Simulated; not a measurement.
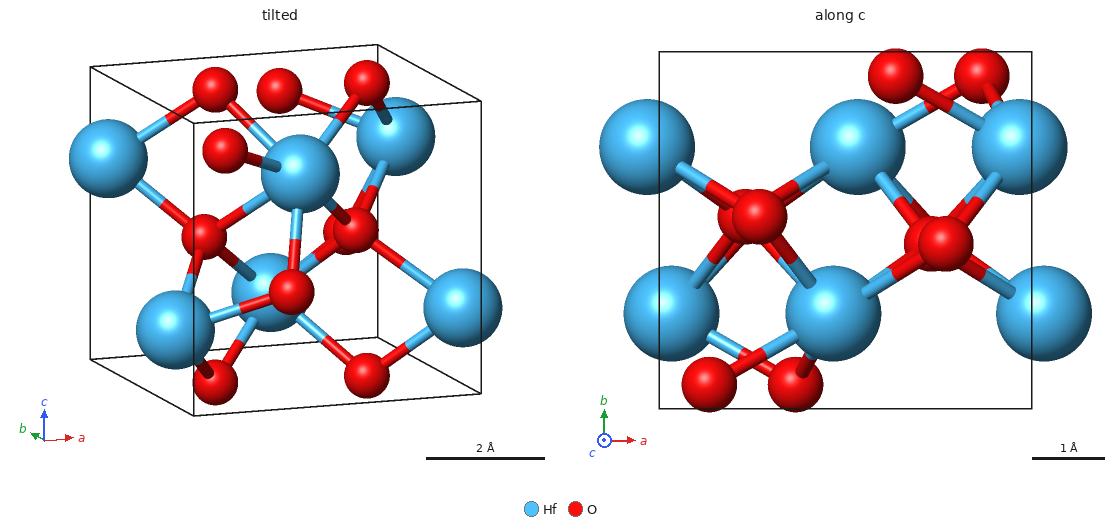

A ball-and-stick picture of a crystal structure, seen slightly off an axis and along the c axis. The frame is the conventional unit cell; atoms at its boundary are shown with their periodic copies.

HfO2, space group Pca2_1 (No. 29), a = 5.25 Å, b = 5.03 Å, c = 5.11 Å, α = 90.00°, β = 90.00°, γ = 90.00°.

Run with DFT, PBE, plane waves, PAW and these settings: E_cut = 420 eV, a 6×6×6 mesh of k-points, Fermi-Dirac smearing of 0.02 eV, no spin polarisation.

> What is the band gap, if any?

An insulator at this level, with a gap of 4.39 eV, indirect; the smallest direct gap is 4.60 eV.

> Would the cell expand or shrink if it could?

The computed pressure is 3.6 GPa (compressed: it would expand). The stress isn't hydrostatic: its largest component is 4.7 GPa in size.

The initial geometry was a structure listed in the Materials Project. The cell was then strained or its atoms displaced on purpose. It went into a calculation with the program.

The PBE single point behind this (12 atoms in its input) took 5 s (wall time) on one NVIDIA H100 GPU, with 2 threads of AMD EPYC 7R13 (Zen 3). The host was shared with other jobs. The program was a development build.
